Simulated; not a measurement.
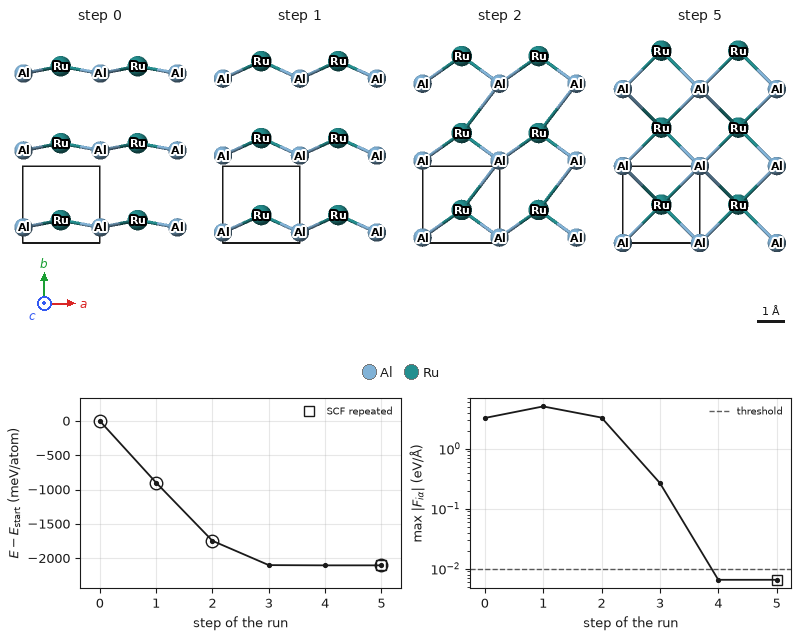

Frames of a relaxation of a crystal of AlRu (set up in Pm), marked on the history of the run. Style: ball-and-stick. Shown: the cell of the calculation, repeated 2 × 3 × 1 with one cell outlined, along the c axis.

All numbers below come from DFT LDA, scalar-relativistic, plane waves, PAW. (plane-wave cutoff 420 eV; k-point mesh 12 × 12 × 12; occupations gaussian; smearing width 0.15 eV; no spin polarisation; atoms relaxed in a fixed cell; force threshold 0.01 eV/Å; at most 80 steps)

> What happens along the run?

The largest moves, 0.60 Å, are those of Al and Ru atoms. By element the largest moves are Al 0.60 Å, Ru 0.60 Å. The cell doesn't change. Among the contacts that change: Al–Ru 3.415 → 2.558 Å, Al–Ru 3.375 → 2.557 Å, Al–Ru 2.075 → 2.558 Å, Al–Ru 2.140 → 2.559 Å. New near contacts form: Al–Ru (3.37 → 2.56 Å), Al–Ru (3.41 → 2.56 Å), Al–Ru (3.42 → 2.56 Å). Bond angles that change, for instance: Ru–Al–Ru 164.7° → 109.5°, Al–Ru–Al 164.7° → 109.5°, Ru–Al–Ru 90.8° → 70.5°. The space group (tolerance 0.01 Å) goes from Pm (No. 6) to Pm-3m (No. 221). Over 4 accepted moves (5 points after the start) the energy falls by 2105 meV per atom. Largest force component: 3.3 eV/Å at the start, 0.0065 eV/Å at the end. 1 step only repeated the SCF at the same geometry. From step 0 to 1: Al and Ru atoms move most (0.20 Å), energy −899 meV per atom. From step 1 to 2: Al and Ru atoms move most (0.20 Å), energy −848 meV per atom. From step 2 to 5: Al and Ru atoms move most (0.21 Å), energy −358 meV per atom.

```csv
step,"E − E(0), meV/atom","largest force component, eV/Å",note
0,0.00,3.2510,
1,-899.20,5.0700,
2,-1746.86,3.3027,
3,-2101.19,0.2685,
4,-2104.67,0.0065,
5,-2104.67,0.0065,"same geometry, SCF repeated"
```

Timing: the LDA relaxation behind this (2 atoms in its input) took 83 s (wall time) on 2 threads of Intel Xeon Platinum 8259CL (Skylake/Cascade Lake), with a peak memory of 0.74 GiB. Launch command: `dft run input.yaml --threads 2 --pin off --max-ram 5120MiB --backend cpu --events-out ev --progress --plain --runs-dir out`. The host was shared with other jobs. The program was a development build.
